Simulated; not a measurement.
# CdSe (Cadmoselite) (P6_3mc): convergence with wavefunction cutoff

Aim: find how far wavefunction cutoff must go before the results for CdSe (Cadmoselite) settle, at LDA. This setting moves, with any that are tied to it; all else stays.

All numbers are computed with an electronic-structure code; they aren't measurements. Logs are shortened: lines on timing, memory, paths and dates and some standing lists are left out, and cuts for length are marked.

### 1 The crystal as given

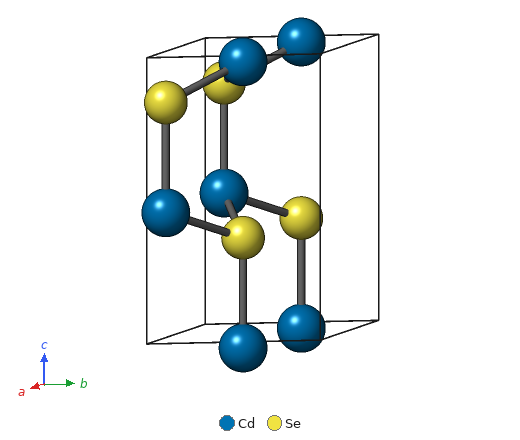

The structure, seen slightly off an axis (cadmium blue, selenium yellow).

### 2 With wavefunction cutoff 200 eV

input.yaml

```yaml
crystal:
  lattice:
    - [4.3, 0.0, 0.0]
    - [-2.15, 3.7239092363, 0.0]
    - [0.0, 0.0, 7.02]
  atoms:
    - { symbol: Cd, position: [0.6666666667, 0.3333333333, 0.5] }
    - { symbol: Cd, position: [0.3333333333, 0.6666666667, 0.0] }
    - { symbol: Se, position: [0.6666666667, 0.3333333333, 0.885] }
    - { symbol: Se, position: [0.3333333333, 0.6666666667, 0.385] }
hamiltonian:
  xc: lda
  pseudopotentials: { kind: paw }
kpoints:
  mp_grid: { grid: [6, 6, 3] }
scf:
  occupations: { method: fermi_dirac, width: 0.1 }
output:
  forces: true
  stress: true
  eigenvalues: true
basis:
  ecutwfc: "200 eV"
```

Potentials or basis: built-in PAW.

On the command line:

```console
> dft run input.yaml --threads 2 --pin off --max-ram 5632MiB --backend cpu --events-out ev --progress --plain --runs-dir out
```

Run time: 2.1 s. Hardware: 2 threads of Intel Xeon at 2.50GHz (Skylake/Cascade Lake), shared host; peak memory 0.31 GiB.

Results:

| Property | Result |
| --- | --- |
| Free energy | -26972.6984 eV |
| Pressure | -1.2 GPa |
| Largest force | 0.292 eV/Å |
| Band gap on the k mesh | 0.39 eV, direct |

### 3 With wavefunction cutoff 250 eV

input.yaml, as its differences from that of step 2:

```diff
@@ -22,2 +22,2 @@
 basis:
-  ecutwfc: "200 eV"
+  ecutwfc: "250 eV"
```

Potentials or basis: built-in PAW.

On the command line:

```console
> dft run input.yaml --threads 2 --pin off --max-ram 5632MiB --backend cpu --events-out ev --progress --plain --runs-dir out
```

It took 2.3 s on 2 threads of Intel Xeon at 2.50GHz (Skylake/Cascade Lake), shared host; peak memory 0.33 GiB.

What came out:

| Property | Result |
| --- | --- |
| Free energy | -27000.3984 eV |
| Pressure | -1.9 GPa |
| Largest force | 0.198 eV/Å |
| Band gap on the k mesh | 0.44 eV, direct |

### 4 With wavefunction cutoff 300 eV

input.yaml, as its differences from that of step 3:

```diff
@@ -22,2 +22,2 @@
 basis:
-  ecutwfc: "250 eV"
+  ecutwfc: "300 eV"
```

On the command line:

```console
> dft run input.yaml --threads 2 --pin off --max-ram 5632MiB --backend cpu --events-out ev --progress --plain --runs-dir out
```

It took 2.6 s on 2 threads of Intel Xeon at 2.50GHz (Skylake/Cascade Lake), shared host; peak memory 0.34 GiB.

Results:

| Property | Result |
| --- | --- |
| Free energy | -27004.1116 eV |
| Pressure | -1.7 GPa |
| Largest force | 0.257 eV/Å |
| Band gap on the k mesh | 0.43 eV, direct |

### 5 With wavefunction cutoff 350 eV

input.yaml, as its differences from that of step 4:

```diff
@@ -22,2 +22,2 @@
 basis:
-  ecutwfc: "300 eV"
+  ecutwfc: "350 eV"
```

On the command line:

```console
> dft run input.yaml --threads 2 --pin off --max-ram 5632MiB --backend cpu --events-out ev --progress --plain --runs-dir out
```

Wall time 3.4 s (2 threads of Intel Xeon at 2.50GHz (Skylake/Cascade Lake), shared host); peak memory 0.35 GiB.

What came out:

* Free energy: -27004.4093 eV
* Pressure: -1.8 GPa
* Largest force: 0.255 eV/Å
* Band gap on the k mesh: 0.43 eV, direct

### 6 With wavefunction cutoff 400 eV

input.yaml, as its differences from that of step 5:

```diff
@@ -22,2 +22,2 @@
 basis:
-  ecutwfc: "350 eV"
+  ecutwfc: "400 eV"
```

Potentials or basis: built-in PAW.

On the command line:

```console
> dft run input.yaml --threads 2 --pin off --max-ram 5632MiB --backend cpu --events-out ev --progress --plain --runs-dir out
```

Wall time 4.1 s (2 threads of Intel Xeon at 2.50GHz (Skylake/Cascade Lake), shared host); peak memory 0.37 GiB.

It converged, with:

- Free energy: -27004.4187 eV
- Pressure: -1.8 GPa
- Largest force: 0.255 eV/Å
- Band gap on the k mesh: 0.43 eV, direct

### 7 With wavefunction cutoff 450 eV

input.yaml, as its differences from that of step 6:

```diff
@@ -22,2 +22,2 @@
 basis:
-  ecutwfc: "400 eV"
+  ecutwfc: "450 eV"
```

On the command line:

```console
> dft run input.yaml --threads 2 --pin off --max-ram 5632MiB --backend cpu --events-out ev --progress --plain --runs-dir out
```

It took 3.9 s on 2 threads of Intel Xeon at 2.50GHz (Skylake/Cascade Lake), shared host; peak memory 0.38 GiB.

It converged, with:

- Free energy: -27004.4216 eV
- Pressure: -1.8 GPa
- Largest force: 0.255 eV/Å
- Band gap on the k mesh: 0.43 eV, direct

### 8 With wavefunction cutoff 500 eV

input.yaml, as its differences from that of step 7:

```diff
@@ -22,2 +22,2 @@
 basis:
-  ecutwfc: "450 eV"
+  ecutwfc: "500 eV"
```

On the command line:

```console
> dft run input.yaml --threads 2 --pin off --max-ram 5632MiB --backend cpu --events-out ev --progress --plain --runs-dir out
```

Run time: 4.7 s. Hardware: 2 threads of Intel Xeon at 2.50GHz (Skylake/Cascade Lake), shared host; peak memory 0.4 GiB.

It converged, with:

```yaml
Free_energy: -27004.4234 eV
Pressure: -1.8 GPa
Largest_force: 0.255 eV/Å
Band_gap_on_the_k_mesh: 0.43 eV, direct
```

### 9 With wavefunction cutoff 600 eV

input.yaml, as its differences from that of step 8:

```diff
@@ -22,2 +22,2 @@
 basis:
-  ecutwfc: "500 eV"
+  ecutwfc: "600 eV"
```

Potentials or basis: built-in PAW.

On the command line:

```console
> dft run input.yaml --threads 2 --pin off --max-ram 5632MiB --backend cpu --events-out ev --progress --plain --runs-dir out
```

It took 5.2 s on 2 threads of Intel Xeon at 2.50GHz (Skylake/Cascade Lake), shared host; peak memory 0.44 GiB.

Results (log left out):

| Property | Result |
| --- | --- |
| Free energy | -27004.4247 eV |
| Pressure | -1.8 GPa |
| Largest force | 0.255 eV/Å |
| Band gap on the k mesh | 0.43 eV, direct |

### 10 With wavefunction cutoff 800 eV

input.yaml, as its differences from that of step 9:

```diff
@@ -22,2 +22,2 @@
 basis:
-  ecutwfc: "600 eV"
+  ecutwfc: "800 eV"
```

Potentials or basis: built-in PAW.

On the command line:

```console
> dft run input.yaml --threads 2 --pin off --max-ram 5632MiB --backend cpu --events-out ev --progress --plain --runs-dir out
```

What it wrote:

```text
Warning: RAYON_NUM_THREADS=2 ignored (pool sized by the plan → 2); use --threads N
Engine: dft, x86_64-unknown-linux-gnu
Pseudopotentials: kind: paw
Pseudopotential: Cd, paw, valence charge 20, recommended cutoff 420 eV (normal), Cd.paw
Pseudopotential: Se, paw, valence charge 16, recommended cutoff 420 eV (normal), Se.paw
Functional definition: SPW92
  exchange = slater_x
  correlation = pw_c
Crystal: 4 atoms, lattice volume = 112.410 Å³
Basis set: ecut = 800 eV, 5721 PW (Γ)
Bands: 44, of which v1, the nominal top of the filled ones, is band 36 counted from 1 (35 counted from 0)
Symmetry: 12 space group operations
Space group: P63mc (ITA 186), of the structure as read, at distance tolerance 4.8e-5 Å
k-points: 14 of 108 (time reversal used)
Non-local potential: Cd, projectors of the file, l = 0: 3, l = 1: 2, l = 2: 2, l = 3: 1
Non-local potential: Se, projectors of the file, l = 0: 2, l = 1: 2, l = 2: 3, l = 3: 1
PAW form: soft (Blöchl's): semilocal exchange-correlation on the pseudo side does not see the compensation charge
PAW frozen core: Cd, regenerated for the run's functional, and the local potential with it (the file was generated under x = pbe(κ = 0.804, μ = 0.2195149727645171), c = pbe(β = 0.06672455060314922))
PAW frozen core: Se, regenerated for the run's functional, and the local potential with it (the file was generated under x = pbe(κ = 0.804, μ = 0.2195149727645171), c = pbe(β = 0.06672455060314922))
PAW one-centre angular grid: Cd, 590 points (default); XC on 64 Gauss nodes
PAW one-centre angular grid: Se, 590 points (default); XC on 64 Gauss nodes
Initial density: superposition of atomic densities (neutral atoms: chi_scale 0, normalization atom), corrected by the library's trained network
Initial wavefunctions: pseudopotential atomic-orbital guess
Functional: x = slater, c = lda
SCF iter   1: F=—  HF=-27004.439499 eV  |F-HF|=—  |Δ(HF+E_count)|=         —  Δρ=7.16e-3  dr2=4.35e-2  ethr=1.77e-3  ⟨swp⟩=6.9  Hψ=2326  notcnv=0  defer=3
preconditioner: auto → Resta (q_TF=auto, 2.533 Å⁻¹)  ε∞=4.1  [insulator: Δε(μ)=0.375 eV  Ē_g=11.938 eV  σ=0.100 eV  W_gap=0.66  n_scr=34 (ndim 8)  ℏωp=21.0 eV  f_vac=0.201  D(μ)=0.09/eV (n_scr^D=0)  ε∞_Penn≈4.1]
SCF iter   2: F=—  HF=-27004.427506 eV  |F-HF|=—  |Δ(HF+E_count)|=   1.20e-2  Δρ=2.91e-3  dr2=7.65e-3  ethr=6.04e-5  ⟨swp⟩=2.7  Hψ=1238  notcnv=0  defer=4
SCF iter   3: F=—  HF=-27004.425908 eV  |F-HF|=—  |Δ(HF+E_count)|=   1.60e-3  Δρ=1.05e-3  dr2=1.05e-3  ethr=1.06e-5  ⟨swp⟩=1.9  Hψ=609  notcnv=0  defer=1
automatic band count: iteration 3 solves 43 bands in place of 44: the levels show a gap, and the empty bands left out lie too high to hold charge; the band table lists the bands solved (type scf.n_extra_bands for more)
SCF iter   4: F=—  HF=-27004.425827 eV  |F-HF|=—  |Δ(HF+E_count)|=   8.10e-5  Δρ=1.74e-4  dr2=3.94e-5  ethr=1.46e-6  ⟨swp⟩=2.0  Hψ=645  notcnv=0  defer=1
SCF iter   5: F=—  HF=-27004.425934 eV  |F-HF|=—  |Δ(HF+E_count)|=   1.07e-4  Δρ=3.46e-5  dr2=2.17e-6  ethr=5.48e-8  ⟨swp⟩=2.0  Hψ=638  notcnv=0  defer=1
SCF iter   6: F=—  HF=-27004.425936 eV  |F-HF|=—  |Δ(HF+E_count)|=   1.59e-6  Δρ=1.05e-5  dr2=1.63e-7  ethr=3.01e-9  ⟨swp⟩=2.7  Hψ=928  notcnv=0  defer=1
SCF iter   7: F=-27004.425936 eV  HF=-27004.425936 eV  |F-HF|=4.33e-8  |Δ(HF+E_count)|=   3.49e-8  Δρ=4.73e-6  dr2=2.86e-8  ethr=1.39e-10  ⟨swp⟩=6.8  Hψ=2178  notcnv=0
SCF 1 converged in 7 iterations: F = -27004.425936 eV  dr2 = 2.86e-8
SCF converged after 7 iterations
Free energy (F): -27004.425936 eV
Harris-Foulkes:  -27004.425936 eV  (|F-HF|=4.33e-8)
Internal energy: -27004.422732 eV  (E = F + TS)
E sigma→0 (E₀):  -27004.424334 eV
Entropy (-TS):   -0.003203 eV (-0.801 meV/atom)
Fermi energy:    7.462506 eV
--- Per-component energies (eV) ---
  E_band       = -1805.711425
  E_kinetic    = 1248.869233
  E_local      = -12803.142925  (includes V_loc(G=0)·N_el)
  E_nonlocal   = -1096.650892
  E_hartree    = 6070.410691
  E_xc         = -557.823411
  E_vxc        = -639.281082  (∫ρ·V_xc dr)
  E_paw        = -11549.050525  (= ΣΔE_a)
  E_vpaw       = -656.328746  (= ΣTr[D̂ρ^β])
  E_aug_tail   = 0.000003  (compensation charges beyond the density's cutoff)
  E_ewald      = -8323.002769
  E_core_change = 5.967862  (= ΣΔE_core)
  E_smearing   = -0.003203  (= −TS)
  E_closure    = 0.000000  (closes the sum)
  Σ components = -27004.425936   (vs F -27004.425936, Δ=0.00e0)
--- Forces (eV/Å), atoms counted from 1 ---
  atom   1  Cd    -0.00000000     0.00000000     0.25489363
  atom   2  Cd     0.00000000    -0.00000000     0.25489363
  atom   3  Se     0.00000000     0.00000000    -0.25488228
  atom   4  Se    -0.00000000    -0.00000000    -0.25488228
  max |Σ_I F_I| component: 2.27e-5 eV/Å
--- Stress (GPa, compression-positive) ---
       -1.253488       0.000000       0.000000
       -0.000000      -1.253488       0.000000
        0.000000       0.000000      -2.843883
  P = ⅓ Tr σ = -1.7836 GPa (-17.836 kbar)
--- Band table (eV; the first three rows and the last of 14) ---
  k-point 0: bands = ["-94.2562", "-94.2562", "-55.4034", "-55.4034", "-55.4033", "-55.4033", "-55.4031", "-55.4028", "-39.7212", "-39.7212", "-39.7212", "-39.7212", "-39.7103", "-39.7103", "-39.7103", "-39.7103", "-39.7099", "-39.7098", "-5.5181", "-5.1444", "-0.7766", "-0.7766", "-0.7210", "-0.7210", "-0.7119", "-0.4139", "-0.4139", "-0.3477", "-0.3477", "-0.0738", "2.8351", "6.4265", "6.4265", "7.1400", "7.1550", "7.1550", "7.5832", "9.0565", "12.9062", "12.9062", "13.1592", "14.0375", "14.0375"]
  k-point 1: bands = ["-94.2562", "-94.2562", "-55.4034", "-55.4034", "-55.4034", "-55.4034", "-55.4030", "-55.4028", "-39.7212", "-39.7212", "-39.7212", "-39.7212", "-39.7103", "-39.7103", "-39.7103", "-39.7103", "-39.7098", "-39.7098", "-5.4243", "-5.2369", "-0.7659", "-0.7659", "-0.7381", "-0.7381", "-0.6373", "-0.3946", "-0.3946", "-0.3615", "-0.3615", "-0.3529", "3.6865", "5.4259", "6.5973", "6.5973", "6.9607", "6.9607", "8.9966", "9.2244", "12.5761", "13.0665", "13.0665", "13.5065", "13.6001"]
  k-point 2: bands = ["-94.2562", "-94.2562", "-55.4035", "-55.4034", "-55.4034", "-55.4034", "-55.4030", "-55.4028", "-39.7212", "-39.7212", "-39.7212", "-39.7212", "-39.7103", "-39.7103", "-39.7103", "-39.7103", "-39.7098", "-39.7098", "-5.4321", "-5.1031", "-0.7417", "-0.7285", "-0.6810", "-0.6766", "-0.6658", "-0.4295", "-0.4151", "-0.3751", "-0.3426", "-0.0290", "2.9970", "5.3042", "5.6497", "6.0874", "6.9352", "6.9548", "8.9806", "10.0781", "12.2655", "13.2185", "13.3348", "13.8620", "14.1900"]
  k-point 13: bands = ["-94.2562", "-94.2562", "-55.4036", "-55.4036", "-55.4035", "-55.4035", "-55.4029", "-55.4029", "-39.7212", "-39.7212", "-39.7212", "-39.7212", "-39.7103", "-39.7103", "-39.7103", "-39.7103", "-39.7098", "-39.7098", "-5.0368", "-5.0368", "-0.6413", "-0.5761", "-0.5761", "-0.5601", "-0.4201", "-0.4131", "-0.4131", "-0.3967", "0.0350", "0.0350", "2.9986", "2.9986", "4.3133", "4.9562", "5.8929", "5.8929", "11.0531", "11.0531", "12.1365", "13.2877", "13.2877", "13.5677", "15.6951"]
```

Wall time 7.2 s (2 threads of Intel Xeon at 2.50GHz (Skylake/Cascade Lake), shared host); peak memory 0.52 GiB.

What came out:

- Free energy: -27004.4259 eV
- Pressure: -1.8 GPa
- Largest force: 0.255 eV/Å
- Band gap on the k mesh: 0.43 eV, direct

### 11 Result

| wavefunction cutoff | energy less the tightest run, at zero smearing (meV/atom) | pressure (GPa) | largest force (eV/Å) | gap on the mesh (eV) | SCF cycles | CPU time (s) | peak memory (GiB) |
| --- | --- | --- | --- | --- | --- | --- | --- |
| 200 eV | 7931.92 | -1.17 | 0.292 | 0.394 | 8 | 3.8 | 0.31 |
| 250 eV | 1006.87 | -1.90 | 0.198 | 0.440 | 7 | 4.1 | 0.33 |
| 300 eV | 78.59 | -1.66 | 0.257 | 0.431 | 7 | 4.8 | 0.34 |
| 350 eV | 4.16 | -1.78 | 0.255 | 0.429 | 7 | 6.2 | 0.35 |
| 400 eV | 1.80 | -1.78 | 0.255 | 0.428 | 7 | 7.7 | 0.37 |
| 450 eV | 1.08 | -1.78 | 0.255 | 0.429 | 7 | 7.3 | 0.38 |
| 500 eV | 0.64 | -1.78 | 0.255 | 0.429 | 7 | 8.8 | 0.4 |
| 600 eV | 0.31 | -1.78 | 0.255 | 0.428 | 7 | 9.8 | 0.44 |
| 800 eV | 0.00 | -1.78 | 0.255 | 0.428 | 7 | 14 | 0.52 |

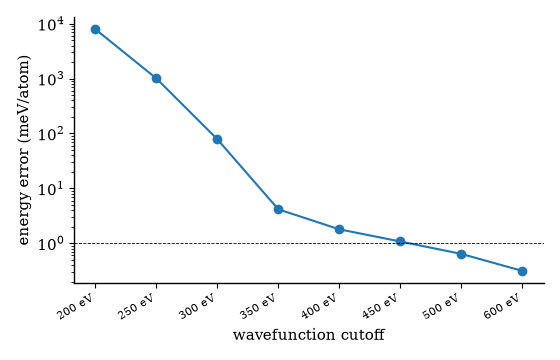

Size of the energy error against the tightest run, which is left out; errors under 0.01 meV/atom are drawn at 0.01, and the dashed line marks 1 meV/atom.

Against the tightest run, the energy stays within 1 meV/atom from 500 eV on; the pressure stays within 0.1 GPa from 350 eV on; the largest force stays within 0.005 eV/Å from 300 eV on; the gap on the mesh stays within 0.01 eV from 300 eV on. The tightest run that finished is the yardstick and may itself not be fully converged.

Caveats: odd divisions of the mesh miss points on the zone boundary, where band edges often lie, so the gap on the mesh can be too wide.
